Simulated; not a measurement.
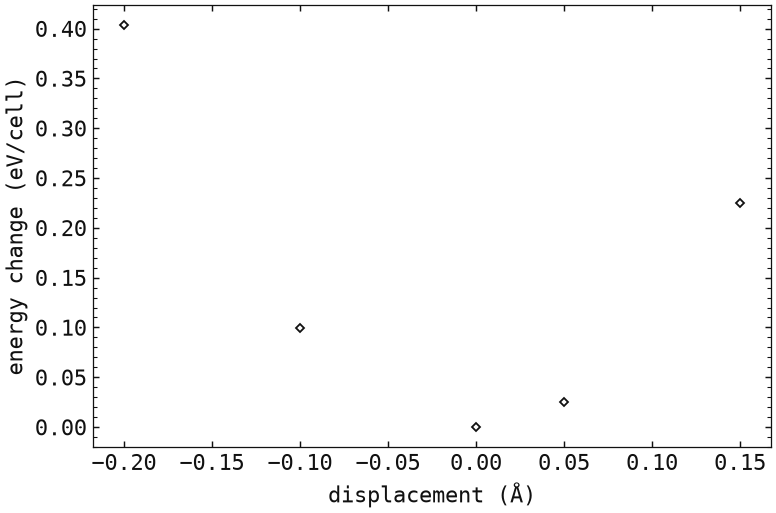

The figure shows the energy change against displacement for CuO, space group Cccm (No. 66).

Starting cell:
```yaml
crystal:
  lattice:
    - [2.04253, -2.05036, 0.00000]
    - [2.04253, 2.05036, 0.00000]
    - [0.00000, 0.00000, 5.09226]
  atoms:
    - { symbol: Cu, position: [0.00000, 0.50000, 0.00000] }
    - { symbol: Cu, position: [0.50000, 0.00000, 0.50000] }
    - { symbol: O, position: [0.50000, 0.50000, 0.25000] }
    - { symbol: O, position: [0.50000, 0.50000, 0.75000] }
```

Computed with an electronic-structure code: all atoms of one element of a crystal moved along a line, all else fixed, by plane-wave density functional theory with PAW datasets, free energies less that of the undisturbed cell, pressure positive in compression; scalar-relativistic. Level: PBEsol, no spin polarisation.

- wave cutoff: 420 eV
- k mesh: 16×16×10
- occupations: Gaussian
- smearing width: 0.15 eV
- k shift: (0, 0, 0) (mesh steps)
- start: relaxed
- moved element: Cu
- direction: (0.7071, 0.7071, 0) (Cartesian unit vector)

From this curve and the settings, what does the calculation give for the force along the direction (sum over moved atoms) and pressure at the same points?

The force along the direction (sum over moved atoms) falls from 4.12 eV/Å at displacement −0.20 Å to −3.03 eV/Å at 0.15 Å, and changes sign near 0.00 Å. The pressure goes from 3.250 GPa at displacement −0.20 Å to 1.796 GPa at 0.15 Å, not monotonically, with a low of 0.004 GPa at 0.00 Å.

| displacement (Å) | force along the direction (sum over moved atoms) (eV/Å) | pressure (GPa) |
| --- | --- | --- |
| −0.20 | 4.12 | 3.250 |
| −0.10 | 2.00 | 0.798 |
| 0.00 | 0.00 | 0.004 |
| 0.05 | −1.00 | 0.204 |
| 0.15 | −3.03 | 1.796 |

Keep in mind: no spin polarisation, a magnetic state may lie lower.

Cost: 5 of the runs behind this (PBEsol single point; inputs of 4 atoms) took 29 to 78 s of wall time each (median 75 s), on one thread of Arm Neoverse V2. Launch command: `dft run input.yaml --threads 1 --pin off --max-ram 2560MiB --backend cpu --events-out ev --progress --plain --runs-dir out`. The hosts were shared, and the program was a development build.
